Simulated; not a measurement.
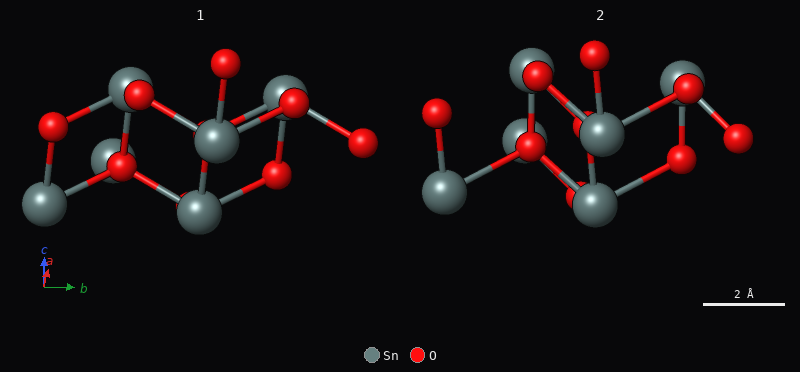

Two geometries of crystalline SnO (set up in Cmc2_1) (coarse preliminary run), drawn at one scale. One is the start of a relaxation, the other its converged end. A ball-and-stick model of the atoms within 4.2 Å of the atom that moves most (axes of the cell of the calculation), seen from a free direction.

These are results of DFT PBE, scalar-relativistic, plane waves, PAW, not measurements. Set-up: plane-wave cutoff 420 eV; k-point mesh 4 × 4 × 2; occupations gaussian; smearing width 0.1 eV; no spin polarisation; cell and atoms relaxed; force threshold 0.04 eV/Å; at most 70 steps.

**Which of the two is the end point?**

Structure 1 is the relaxed one. The largest moves relative to the cell, 0.38 Å, are those of O atoms. By element the largest moves are O 0.38 Å, Sn 0.34 Å. The volume changes by −3.4 %, with a = b 3.799 → 3.866 Å (+1.8 %), c 11.120 → 10.280 Å (−7.6 %), γ 97.7° → 90.0°. Near-neighbour distances that change, for instance: O–O 1.800 → 2.732 Å, O–Sn 2.765 → 2.255 Å, O–Sn 2.527 → 2.255 Å, O–Sn 1.992 → 2.255 Å. New near contacts form: O–Sn (2.77 → 2.25 Å). Among the angles between lasting bonds that change: Sn–O–Sn 127.7° → 105.4°, Sn–O–Sn 108.3° → 118.0°, O–Sn–O 108.3° → 118.0°. The space group (tolerance 0.01 Å) goes from Cmc2_1 (No. 36) to P4/nmm (No. 129). Over 5 accepted moves (7 points after the start) the energy falls by 944 meV per atom. The largest force component goes from 8.8 to 0.0044 eV/Å. The pressure goes from 9.96 to 0.00 GPa. At 2 points the geometry stayed and the basis and grid were re-selected for the new cell (energy shift of 3.3 meV per atom at most each time). Cost: 37 s on 1 thread of Intel(R) Xeon(R) 6975P-C (Granite Rapids), with other jobs on the host, peak memory 0.46 GiB.

Limits of the set-up: without a dispersion correction the spacing of layers or molecules that only dispersion holds together is unreliable.
